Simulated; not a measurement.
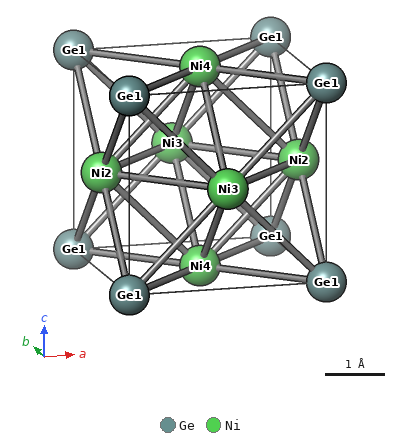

**Figure 1.** The starting structure (ball-and-stick view of the cell of the calculation, seen slightly off an axis; atoms are numbered from 1 in the order of the input). Near neighbours in the crystal (not all of them lie inside the picture): Ge has 12 Ni at 2.48 Å; Ni has 4 Ge at 2.48 Å and 8 Ni at 2.48 Å.

Geometry relaxation of Ni3Ge

- system: Ni3Ge (Pm-3m, 4 atoms in the cell)
- method: DFT PBEsol, scalar-relativistic, plane waves, PAW, no spin polarisation

The structure was made by swapping elements on the sites of another compound; it need not be a known phase. It belongs to a series of runs on one base structure; here: Si -> Ge on all its sites, cell and atoms relaxed. Figures and captions count atoms from 1; the log counts them from 0 in places.

What the program printed:
```
Engine: dft, x86_64-unknown-linux-gnu
Pseudopotentials: kind: paw
Pseudopotential: Ge, paw, valence charge 14, recommended cutoff 420 eV (normal), Ge.paw
Pseudopotential: Ni, paw, valence charge 18, recommended cutoff 420 eV (normal), Ni.paw
Functional definition: PBEsol
  exchange = pbesol_x
  correlation = pbesol_c
Crystal: 4 atoms, lattice volume = 43.019 Å³
Basis set: ecut = 420 eV, 847 PW (Γ), exchange–correlation on 48×48×48 points (8 copies of the dense FFT grid, shifted against one another)
Bands: 41, of which v1, the nominal top of the filled ones, is band 34 counted from 1 (33 counted from 0)
Symmetry: 48 space group operations
Space group: Pm-3m (ITA 221), of the structure as read, at distance tolerance 3.5e-5 Å
k-points: 84 of 1728
Non-local potential: Ge, projectors of the file, l = 0: 2, l = 1: 2, l = 2: 3, l = 3: 1
Non-local potential: Ni, projectors of the file, l = 0: 3, l = 1: 2, l = 2: 3, l = 3: 1
PAW form: soft (Blöchl's): semilocal exchange-correlation on the pseudo side does not see the compensation charge
PAW frozen core: Ge, regenerated for the run's functional, and the local potential with it (the file was generated under x = pbe(κ = 0.804, μ = 0.2195149727645171), c = pbe(β = 0.06672455060314922))
PAW frozen core: Ni, regenerated for the run's functional, and the local potential with it (the file was generated under x = pbe(κ = 0.804, μ = 0.2195149727645171), c = pbe(β = 0.06672455060314922))
PAW one-centre angular grid: Ge, 590 points (default); XC on 64 Gauss nodes
PAW one-centre angular grid: Ni, 590 points (default); XC on 64 Gauss nodes
Initial density: superposition of atomic densities (neutral atoms: chi_scale 0, normalization atom), corrected by the library's trained network
Initial wavefunctions: pseudopotential atomic-orbital guess
Functional: x = pbesol(κ = 0.804, μ = 0.12345679012345678), c = pbesol(β = 0.046)
SCF iter   1: F=—  HF=-21669.801958 eV  |F-HF|=—  |Δ(HF+E_count)|=         —  Δρ=2.03e-2  dr2=9.11e-2  ethr=1.77e-3  ⟨swp⟩=5.6  Hψ=11087  notcnv=0  defer=32
preconditioner: auto → Kerker (q_TF=auto, 2.945 Å⁻¹)  [metal: Δε(μ)=0.025 eV  Ē_g=13.393 eV  σ=0.100 eV  W_gap=0.14  n_scr=18 (ndim 8)  ℏωp=37.6 eV  f_vac=0.000  D(μ)=2.10/eV (n_scr^D=18)]
SCF iter   2: F=—  HF=-21669.784986 eV  |F-HF|=—  |Δ(HF+E_count)|=   1.70e-2  Δρ=4.88e-3  dr2=5.68e-3  ethr=1.34e-4  ⟨swp⟩=2.2  Hψ=6307  notcnv=0  defer=142
SCF iter   3: F=—  HF=-21669.783801 eV  |F-HF|=—  |Δ(HF+E_count)|=   1.18e-3  Δρ=1.48e-3  dr2=6.76e-4  ethr=8.35e-6  ⟨swp⟩=1.9  Hψ=4062  notcnv=0  defer=142
SCF iter   4: F=—  HF=-21669.783568 eV  |F-HF|=—  |Δ(HF+E_count)|=   2.33e-4  Δρ=3.37e-4  dr2=5.93e-5  ethr=9.94e-7  ⟨swp⟩=2.0  Hψ=5071  notcnv=0  defer=142
SCF iter   5: F=—  HF=-21669.783566 eV  |F-HF|=—  |Δ(HF+E_count)|=   1.71e-6  Δρ=2.73e-4  dr2=4.47e-5  ethr=8.72e-8  ⟨swp⟩=2.3  Hψ=4545  notcnv=0  defer=142
SCF iter   6: F=—  HF=-21669.783555 eV  |F-HF|=—  |Δ(HF+E_count)|=   1.12e-5  Δρ=5.56e-5  dr2=2.41e-6  ethr=6.57e-8  ⟨swp⟩=2.1  Hψ=4169  notcnv=0  defer=142
SCF iter   7: F=-21669.783555 eV  HF=-21669.783555 eV  |F-HF|=7.49e-8  |Δ(HF+E_count)|=   5.47e-8  Δρ=1.29e-5  dr2=8.37e-8  ethr=1.47e-10  ⟨swp⟩=7.8  Hψ=16536  notcnv=0
SCF 1 converged in 7 iterations: F = -21669.783555 eV  dr2 = 8.37e-8
  greatest PAW one-centre occupation: 1.001 electrons in one spin orbital (limit 2), on the Ni atom at site 3 (counted from 0), in its partial waves of l = 1
relax step   1: F+E_penalty+E_count = -21669.78355490 eV  Δ(F+E_penalty+E_count) = +0.000e0 eV  max|allowed force component| = 5.976e-29 eV/Å  Δτ_max = 0.0000 Å  P = +4.098 GPa  Ω = 43.019 Å³  (7 SCF iters, dr2 threshold 1.00e-7 eV, accepted)
Crystal: 4 atoms, lattice volume = 43.448 Å³
Initial density: handed on by an earlier stage of this run
Initial wavefunctions: those handed on with the density
iter 1 solved again at ethr=5.62e-7 eV; its pass at ethr=3.10e-3 eV (dr2=3.82e-4 eV) is discarded
SCF iter   1: F=—  HF=-21669.791318 eV  |F-HF|=—  |Δ(HF+E_count)|=         —  Δρ=1.06e-3  dr2=3.22e-4  ethr=5.62e-7  ⟨swp⟩=2.1  Hψ=14596  notcnv=0
preconditioner: auto → Kerker (q_TF=auto, 2.940 Å⁻¹)  [metal: Δε(μ)=0.030 eV  Ē_g=13.361 eV  σ=0.100 eV  W_gap=0.17  n_scr=18 (ndim 8)  ℏωp=37.4 eV  f_vac=0.000  D(μ)=2.05/eV (n_scr^D=18)]
SCF iter   2: F=—  HF=-21669.791260 eV  |F-HF|=—  |Δ(HF+E_count)|=   5.84e-5  Δρ=4.33e-4  dr2=8.58e-5  ethr=4.73e-7  ⟨swp⟩=1.1  Hψ=3454  notcnv=0
SCF iter   3: F=—  HF=-21669.791236 eV  |F-HF|=—  |Δ(HF+E_count)|=   2.41e-5  Δρ=1.32e-4  dr2=1.56e-5  ethr=1.26e-7  ⟨swp⟩=2.0  Hψ=4027  notcnv=0
SCF iter   4: F=—  HF=-21669.791232 eV  |F-HF|=—  |Δ(HF+E_count)|=   3.95e-6  Δρ=8.11e-5  dr2=3.13e-6  ethr=2.30e-8  ⟨swp⟩=2.0  Hψ=4878  notcnv=0
iter 5 did not close the SCF: its close was put off for the readings that it lacked (scf_convergence_deferred on its scf_iter line)
SCF iter   5: F=-21669.791231 eV  HF=-21669.791231 eV  |F-HF|=3.68e-7  |Δ(HF+E_count)|=   7.23e-7  Δρ=1.66e-5  dr2=1.48e-7  ethr=4.61e-9  ⟨swp⟩=2.0  Hψ=4067  notcnv=0
SCF iter   6: F=-21669.791231 eV  HF=-21669.791231 eV  |F-HF|=7.71e-10  |Δ(HF+E_count)|=   1.22e-7  Δρ=1.27e-5  dr2=2.88e-8  ethr=2.17e-10  ⟨swp⟩=2.4  Hψ=12037  notcnv=0
SCF 2 converged in 6 iterations: F = -21669.791231 eV  dr2 = 2.88e-8
relax step   2: F+E_penalty+E_count = -21669.79123106 eV  Δ(F+E_penalty+E_count) = -7.676e-3 eV  max|allowed force component| = 1.782e-29 eV/Å  Δτ_max = 0.0000 Å  P = +1.797 GPa  Ω = 43.448 Å³  energy of the carried Pulay correction = -1.703e-4 eV  (6 SCF iters, dr2 threshold 4.00e-7 eV, accepted)
Crystal: 4 atoms, lattice volume = 43.788 Å³
iter 1 solved again at ethr=3.36e-7 eV; its pass at ethr=3.10e-3 eV (dr2=2.28e-4 eV) is discarded
SCF iter   1: F=—  HF=-21669.793114 eV  |F-HF|=—  |Δ(HF+E_count)|=         —  Δρ=8.48e-4  dr2=2.08e-4  ethr=3.36e-7  ⟨swp⟩=2.1  Hψ=14537  notcnv=0
preconditioner: auto → Kerker (q_TF=auto, 2.936 Å⁻¹)  [metal: Δε(μ)=0.031 eV  Ē_g=13.301 eV  σ=0.100 eV  W_gap=0.17  n_scr=18 (ndim 8)  ℏωp=37.2 eV  f_vac=0.000  D(μ)=2.06/eV (n_scr^D=18)]
SCF iter   2: F=—  HF=-21669.793070 eV  |F-HF|=—  |Δ(HF+E_count)|=   4.41e-5  Δρ=3.48e-4  dr2=5.63e-5  ethr=3.05e-7  ⟨swp⟩=1.1  Hψ=3450  notcnv=0
SCF iter   3: F=—  HF=-21669.793053 eV  |F-HF|=—  |Δ(HF+E_count)|=   1.63e-5  Δρ=1.03e-4  dr2=9.84e-6  ethr=8.28e-8  ⟨swp⟩=2.0  Hψ=3966  notcnv=0
SCF iter   4: F=—  HF=-21669.793051 eV  |F-HF|=—  |Δ(HF+E_count)|=   2.55e-6  Δρ=6.98e-5  dr2=2.33e-6  ethr=1.45e-8  ⟨swp⟩=2.0  Hψ=4681  notcnv=0
iter 5 did not close the SCF: its close was put off for the readings that it lacked (scf_convergence_deferred on its scf_iter line)
SCF iter   5: F=-21669.793050 eV  HF=-21669.793050 eV  |F-HF|=3.61e-8  |Δ(HF+E_count)|=   4.91e-7  Δρ=1.24e-5  dr2=4.20e-8  ethr=3.43e-9  ⟨swp⟩=2.0  Hψ=4543  notcnv=0
SCF iter   6: F=-21669.793050 eV  HF=-21669.793050 eV  |F-HF|=3.08e-8  |Δ(HF+E_count)|=   1.02e-8  Δρ=8.56e-6  dr2=1.85e-8  ethr=6.18e-11  ⟨swp⟩=2.2  Hψ=11736  notcnv=0
SCF 3 converged in 6 iterations: F = -21669.793050 eV  dr2 = 1.85e-8
relax step   3: F+E_penalty+E_count = -21669.79305034 eV  Δ(F+E_penalty+E_count) = -1.819e-3 eV  max|allowed force component| = 9.302e-30 eV/Å  Δτ_max = 0.0000 Å  P = +0.058 GPa  Ω = 43.788 Å³  energy of the carried Pulay correction = -3.044e-4 eV  (6 SCF iters, dr2 threshold 4.00e-7 eV, accepted)
Initial wavefunctions: pseudopotential atomic-orbital guess (no wavefunctions were taken with the density)
iter 1 solved again at ethr=2.99e-8 eV; its pass at ethr=3.10e-3 eV (dr2=2.03e-5 eV) is discarded
SCF iter   1: F=—  HF=-21669.793348 eV  |F-HF|=—  |Δ(HF+E_count)|=         —  Δρ=2.08e-4  dr2=4.16e-7  ethr=2.99e-8  ⟨swp⟩=3.2  Hψ=21196  notcnv=0
preconditioner: auto → Kerker (q_TF=auto, 2.936 Å⁻¹)  [metal: Δε(μ)=0.031 eV  Ē_g=13.296 eV  σ=0.100 eV  W_gap=0.17  n_scr=18 (ndim 8)  ℏωp=37.2 eV  f_vac=0.000  D(μ)=2.06/eV (n_scr^D=18)]
SCF iter   2: F=—  HF=-21669.793340 eV  |F-HF|=—  |Δ(HF+E_count)|=   7.71e-6  Δρ=1.06e-4  dr2=1.26e-7  ethr=6.11e-10  ⟨swp⟩=2.0  Hψ=4697  notcnv=0
SCF iter   3: F=—  HF=-21669.793341 eV  |F-HF|=—  |Δ(HF+E_count)|=   6.74e-7  Δρ=2.03e-5  dr2=5.03e-9  ethr=1.85e-10  ⟨swp⟩=2.0  Hψ=3841  notcnv=0
SCF iter   4: F=—  HF=-21669.793341 eV  |F-HF|=—  |Δ(HF+E_count)|=   2.28e-8  Δρ=1.60e-6  dr2=6.02e-10  ethr=7.40e-12  ⟨swp⟩=2.4  Hψ=5529  notcnv=0
iter 5 did not close the SCF: its close was put off for the readings that it lacked (scf_convergence_deferred on its scf_iter line)
SCF iter   5: F=-21669.793341 eV  HF=-21669.793341 eV  |F-HF|=8.00e-11  |Δ(HF+E_count)|=  1.46e-11  Δρ=4.95e-7  dr2=1.20e-10  ethr=1.00e-12  ⟨swp⟩=2.4  Hψ=4717  notcnv=0
SCF iter   6: F=-21669.793341 eV  HF=-21669.793341 eV  |F-HF|=1.46e-11  |Δ(HF+E_count)|=  3.27e-11  Δρ=1.33e-7  dr2=1.06e-11  ethr=1.00e-12  ⟨swp⟩=3.0  Hψ=11921  notcnv=0
SCF 4 converged in 6 iterations: F = -21669.793341 eV  dr2 = 1.06e-11
  greatest PAW one-centre occupation: 1.001 electrons in one spin orbital (limit 2), on the Ni atom at site 1 (counted from 0), in its partial waves of l = 1
relax step   4: F+E_penalty+E_count = -21669.79334063 eV  Δ(F+E_penalty+E_count) = -2.903e-4 eV  max|allowed force component| = 1.588e-29 eV/Å  Δτ_max = 0.0000 Å  P = +0.053 GPa  Ω = 43.788 Å³  stress off target by 5.34e-2 GPa  SCF on the basis re-selected at this cell (its energy is not comparable with the rows above)  (6 SCF iters)
```

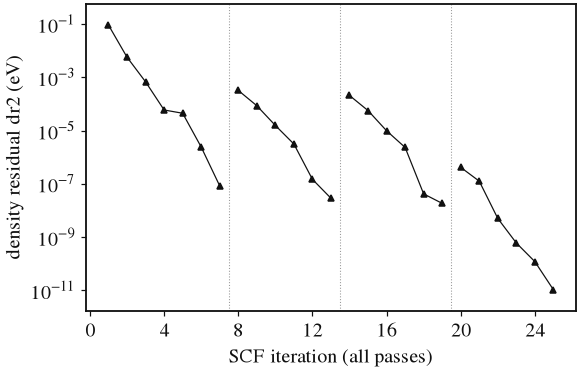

**Figure 2.** Convergence of the self-consistent field: density residual dr2 against the SCF iteration. The dotted lines part the SCF passes of the relaxation: geometry steps, rejected trials and re-solves on a re-selected basis. The passes take 7, 6, 6 and 6 iterations.

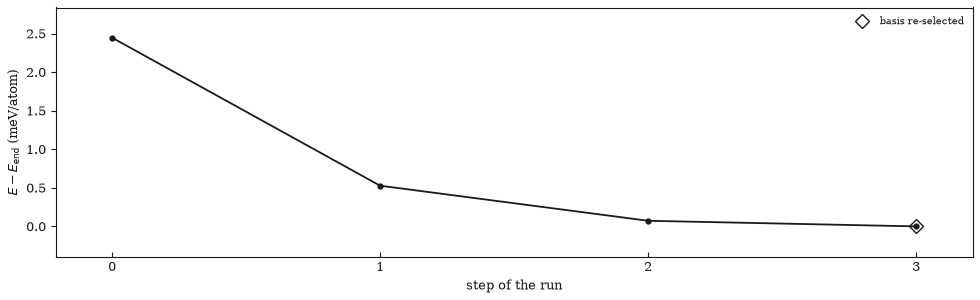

**Figure 3.** Progress of the relaxation, step by step (the first geometry is step 0 here and step 1 in the log).

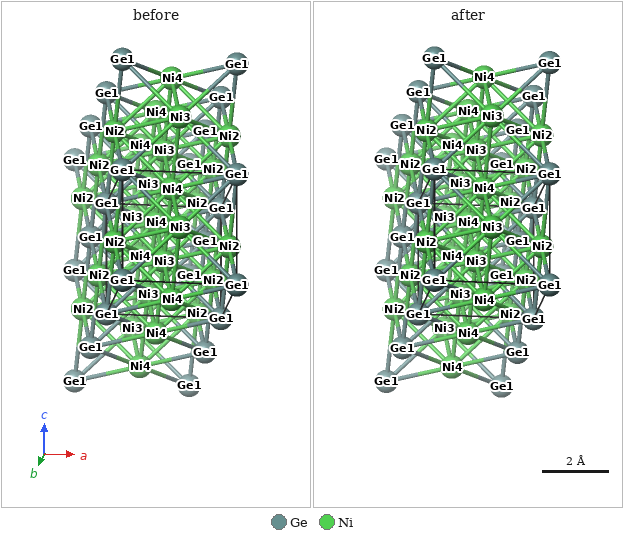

**Figure 4.** Before (left) and after (right) the relaxation, at one scale (ball-and-stick view of the cell of the calculation, repeated 1 × 3 × 2, seen at an oblique angle). The energy falls by 2.4 meV per atom in 2 geometry steps. All forces vanish by symmetry, so only the cell relaxes. The pressure goes from 4.10 to 0.05 GPa. The atoms keep their places relative to the cell (all moves are under 0.005 Å). Cell: a = b = c 3.504 → 3.525 Å (+0.6 %). Volume +1.8 %. Distances before and after: Ge1–Ni2 2.478 → 2.492 Å, Ni2–Ni3 2.478 → 2.492 Å. The space group stays Pm-3m (No. 221). A last SCF at the same geometry on a re-selected plane-wave basis shifts the energy by −0.1 meV per atom. (Atoms are counted from 1 in the order of the input.)

```
basis re-selected at this cell: Δ(F+E_penalty+E_count) = -2.903e-4 eV, ΔP = -0.005 GPa vs the last step (what re-selecting the basis moved, of the pressure what is left beyond the Pulay correction that the steps carried, after the strain that the cell walked since its last selection, with what the two solves' SCF thresholds leave and, on support functions, any second-order correction that the steps lacked; it is no measure of the basis error at this ecutwfc). This SCF's stress stands 5.34e-2 GPa from its target on what of the cell is left free (relax.cell.stress_tol is 1.00e-1 GPa) and its largest allowed force component is 1.59e-29 eV/Å (relax.f_tol is 1.00e-2 eV/Å): within both
SCF converged after 6 iterations
Free energy (F): -21669.793341 eV
Harris-Foulkes:  -21669.793341 eV  (|F-HF|=1.46e-11)
Internal energy: -21669.783037 eV  (E = F + TS)
E sigma→0 (E₀):  -21669.788189 eV
Entropy (-TS):   -0.010303 eV (-2.576 meV/atom)
Fermi energy:    18.671161 eV
--- Per-component energies (eV) ---
  E_band       = -832.108753
  E_kinetic    = 969.424266
  E_local      = -12141.456165  (includes V_loc(G=0)·N_el)
  E_nonlocal   = 2336.955826
  E_hartree    = 5148.517302
  E_xc         = -331.742351
  E_vxc        = -397.251792  (∫ρ·V_xc dr)
  E_paw        = -6771.214408  (= ΣΔE_a)
  E_vpaw       = -1896.817876  (= ΣTr[D̂ρ^β])
  E_aug_tail   = 0.002171  (compensation charges beyond the density's cutoff)
  E_ewald      = -10881.779482
  E_core_change = 1.509803  (= ΣΔE_core)
  E_smearing   = -0.010303  (= −TS)
  E_closure    = 0.000000  (closes the sum)
  Σ components = -21669.793341   (vs F -21669.793341, Δ=0.00e0)
--- Forces (eV/Å), atoms counted from 1 ---
  atom   1  Ge    -0.00000000    -0.00000000    -0.00000000
  atom   2  Ni     0.00000000    -0.00000000     0.00000000
  atom   3  Ni     0.00000000    -0.00000000    -0.00000000
  atom   4  Ni     0.00000000     0.00000000    -0.00000000
  max |Σ_I F_I| component: 2.06e-29 eV/Å
--- Stress (GPa, compression-positive) ---
        0.053385      -0.000000       0.000000
       -0.000000       0.053385       0.000000
        0.000000       0.000000       0.053385
  P = ⅓ Tr σ = 0.0534 GPa (0.534 kbar)
--- Band table (eV; the first three rows and the last of 84) ---
  k-point 0: bands = ["-84.1496", "-84.1155", "-84.1155", "-44.7728", "-44.7728", "-44.7728", "-44.7192", "-44.7192", "-44.7192", "-44.5586", "-44.5586", "-44.5586", "-5.9834", "-5.9834", "-5.9684", "-5.9684", "-5.9684", "6.0204", "13.7160", "14.7983", "14.7983", "15.2216", "15.2216", "15.2216", "17.1963", "17.1963", "17.1963", "17.6431", "17.6431", "17.6431", "18.0806", "18.0806", "18.3855", "18.7013", "18.7013", "18.7013", "22.6451", "25.5423", "25.5423", "29.1794", "29.1794"]
  k-point 1: bands = ["-84.1491", "-84.1160", "-84.1155", "-44.7716", "-44.7716", "-44.7712", "-44.7196", "-44.7196", "-44.7193", "-44.5605", "-44.5594", "-44.5594", "-5.9831", "-5.9816", "-5.9684", "-5.9684", "-5.9683", "6.0998", "13.7260", "14.6520", "14.8535", "15.2082", "15.2082", "15.2412", "16.9519", "16.9519", "17.1732", "17.3728", "17.8272", "17.8272", "18.0806", "18.0857", "18.3513", "18.7014", "18.8443", "18.8443", "22.8926", "25.5380", "25.8267", "28.9327", "29.0050"]
  k-point 2: bands = ["-84.1475", "-84.1175", "-84.1154", "-44.7681", "-44.7681", "-44.7665", "-44.7208", "-44.7208", "-44.7196", "-44.5659", "-44.5617", "-44.5617", "-5.9822", "-5.9766", "-5.9684", "-5.9684", "-5.9681", "6.3342", "13.5928", "14.3388", "15.0132", "15.1621", "15.1621", "15.2976", "16.6607", "16.6607", "16.9710", "17.1075", "17.8852", "17.8852", "18.0081", "18.0755", "18.2545", "18.7016", "19.3385", "19.3385", "23.2565", "25.5256", "26.6701", "28.3288", "28.3288"]
  k-point 83: bands = ["-84.1267", "-84.1267", "-84.1267", "-44.7969", "-44.7969", "-44.7969", "-44.7181", "-44.6672", "-44.6672", "-44.6672", "-44.5269", "-44.5269", "-5.9818", "-5.9818", "-5.9818", "-5.9430", "-5.9430", "9.6044", "14.4983", "14.4983", "14.4983", "14.7649", "14.7649", "14.7649", "16.4618", "16.4618", "16.4618", "17.3167", "17.3167", "17.3167", "17.4926", "17.4926", "18.0481", "18.4681", "18.4681", "18.4681", "19.3880", "22.8748", "22.8748", "22.8748", "36.0269"]
--- Relaxed structure (3 steps of the walk, 3 accepted, 1 SCFs on fresh bases) ---
  F+E_penalty+E_count = -21669.79334063 eV   max|allowed force component| = 1.588e-29 eV/Å   (the final SCF, on the basis selected at the relaxed cell)
  cell:  # Å, volume = 43.7877 Å³
    - [3.52466179140709, 1.9309453869507444e-34, -1.6049416203226962e-35]
    - [9.679804147571263e-35, 3.52466179140709, 0.0]
    - [4.81482486096809e-35, 0.0, 3.52466179140709]
  atoms:
    - { symbol: Ge, position: [-2.7911868815029335e-36, 2.1470668319643886e-37, 1.0735334159821943e-37] }
    - { symbol: Ni, position: [1.5029467823841854e-36, 0.5, 0.5] }
    - { symbol: Ni, position: [0.5, -1.216671204783985e-36, 0.5] }
    - { symbol: Ni, position: [0.5, 0.5, -3.578444720148907e-38] }
```

Trajectory as extended XYZ (Å, eV, eV/Å), 4 frames, from step=1 to step=4:
```
4
Lattice="3.5039 0.0000 0.0000 0.0000 3.5039 0.0000 0.0000 0.0000 3.5039" Properties=species:S:1:pos:R:3:forces:R:3 step=1 energy=-21669.78356 pressure_GPa=4.10
Ge    0.0000    0.0000    0.0000    0.0000   0.0000   0.0000
Ni    0.0000    1.7520    1.7520    0.0000   0.0000   0.0000
Ni    1.7520    0.0000    1.7520    0.0000   0.0000   0.0000
Ni    1.7520    1.7520    0.0000    0.0000   0.0000   0.0000
4
Lattice="3.5155 0.0000 0.0000 0.0000 3.5155 0.0000 0.0000 0.0000 3.5155" Properties=species:S:1:pos:R:3:forces:R:3 step=2 energy=-21669.79123 pressure_GPa=1.80
Ge    0.0000    0.0000    0.0000    0.0000   0.0000   0.0000
Ni    0.0000    1.7578    1.7578    0.0000   0.0000   0.0000
Ni    1.7578    0.0000    1.7578    0.0000   0.0000   0.0000
Ni    1.7578    1.7578    0.0000    0.0000   0.0000   0.0000
4
Lattice="3.5247 0.0000 0.0000 0.0000 3.5247 0.0000 0.0000 0.0000 3.5247" Properties=species:S:1:pos:R:3:forces:R:3 step=3 energy=-21669.79305 pressure_GPa=0.06
Ge    0.0000    0.0000    0.0000    0.0000   0.0000   0.0000
Ni    0.0000    1.7623    1.7623    0.0000   0.0000   0.0000
Ni    1.7623    0.0000    1.7623    0.0000   0.0000   0.0000
Ni    1.7623    1.7623    0.0000    0.0000   0.0000   0.0000
4
Lattice="3.5247 0.0000 0.0000 0.0000 3.5247 0.0000 0.0000 0.0000 3.5247" Properties=species:S:1:pos:R:3:forces:R:3 step=4 energy=-21669.79334 pressure_GPa=0.05
Ge    0.0000    0.0000    0.0000    0.0000   0.0000   0.0000
Ni    0.0000    1.7623    1.7623    0.0000   0.0000   0.0000
Ni    1.7623    0.0000    1.7623    0.0000   0.0000   0.0000
Ni    1.7623    1.7623    0.0000    0.0000   0.0000   0.0000
```

The run was set up as follows.

The input:
```yaml
crystal:
  lattice:
    - [3.5039262557, 0.0, 0.0]
    - [0.0, 3.5039262557, 0.0]
    - [0.0, 0.0, 3.5039262557]
  atoms:
    - { symbol: Ge, position: [0.0, 0.0, 0.0] }
    - { symbol: Ni, position: [0.0, 0.5, 0.5] }
    - { symbol: Ni, position: [0.5, 0.0, 0.5] }
    - { symbol: Ni, position: [0.5, 0.5, 0.0] }
basis:
  ecutwfc: 420
kpoints:
  mp_grid: { grid: [12, 12, 12] }
hamiltonian:
  xc: pbesol
scf:
  occupations: { method: gaussian, width: 0.1 }
output:
  forces: true
  stress: true
  eigenvalues: true
relax:
  adjacent_minimum: "off"
  f_tol: 0.01
  max_steps: 60
  cell: { stress_tol: 0.1 }
```

Launched with:
```bash
dft run input.yaml --threads 1 --pin off --max-ram 2560MiB --backend cpu --events-out ev --progress --plain --runs-dir out
```

Results in brief:

| quantity | value |
| --- | --- |
| outcome | converged |
| space group (tolerance 0.01 Å) | Pm-3m (221) |
| electrons treated | 68 |
| free energy | −21669.7933 eV |
| Fermi energy | 18.671 eV |
| gap on the k-point mesh | none (metallic) |
| pressure | 0.05 GPa |
| final volume | 43.79 Å³ |
| largest force (length of the vector) at the end | under 0.001 eV/Å |
| final cell | a = 3.525 Å, b = 3.525 Å, c = 3.525 Å, α = 90.00°, β = 90.00°, γ = 90.00° |
| hardware | 1 thread of AMD EPYC (Zen 3), 176 GiB of memory available, shared host |
| wall time | 36 s |
| peak memory | 0.48 GiB |

Notes:

The run has no spin polarisation, so a magnetic state may lie lower.
